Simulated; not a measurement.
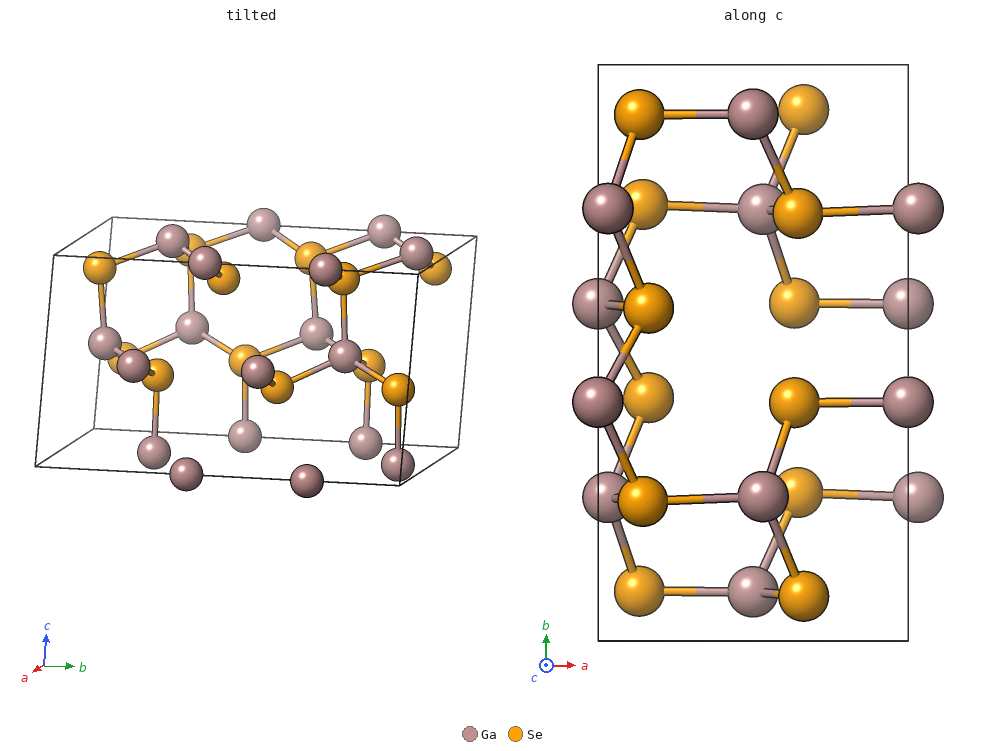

The structure above is drawn in ball-and-stick style and viewed slightly off an axis and along the c axis. Thin lines show the conventional unit cell, with boundary atoms drawn in all their periodic places.

Ga2Se3, space group Cc (No. 9), a = 6.806 Å, b = 11.982 Å, c = 6.768 Å, α = 90.00°, β = 108.61°, γ = 90.00°. Provenance: a structure as deposited in the Crystallography Open Database. Earlier steps of the study may have refined or changed the cell and positions. It went into a calculation with the program.

This one geometry was computed with an electronic-structure code (DFT, plane waves, PAW) at three levels of theory: PBE, LDA and r2SCAN.

Which level gives the highest pressure at this volume, and what does that say about its equilibrium volume?

Answer. Highest: PBE (0.0 GPa), which points to the largest equilibrium volume. Lowest, with the smallest volume: LDA (-4.3 GPa). Levels within 0.5 GPa of each other can't be told apart.

How does the band gap change with the level of theory?

Answer. LDA: a gap of 0.84 eV, direct; PBE: a gap of 1.04 eV, direct; r2SCAN: a gap of 1.46 eV, direct.

Collect the results in a table.

Answer.
| level | cutoff (eV) | k-mesh of the run's cell | gap (eV) | pressure (GPa) |
| --- | --- | --- | --- | --- |
| PBE | 420 | 6×6×4 | 1.04 | 0.0 |
| LDA | 420 | 6×6×4 | 0.84 | -4.3 |
| r2SCAN | 500 | 6×6×4 | 1.46 | -2.2 |

Gaps are taken on the k-mesh, the band path or extra points of each run.

Wall-clock times with 10 atoms in the input: PBE single point, 5 min on 2 threads of Intel Xeon Platinum 8488C (Sapphire Rapids); LDA single point, 10 min on 2 threads of Intel Xeon at 2.5 GHz (Skylake/Cascade Lake); r2SCAN single point, 15 min on 2 threads of Intel Xeon at 2.5 GHz (Skylake/Cascade Lake). The times give a sense of scale, and aren't a controlled comparison. The hosts were shared, and the program was a development build.
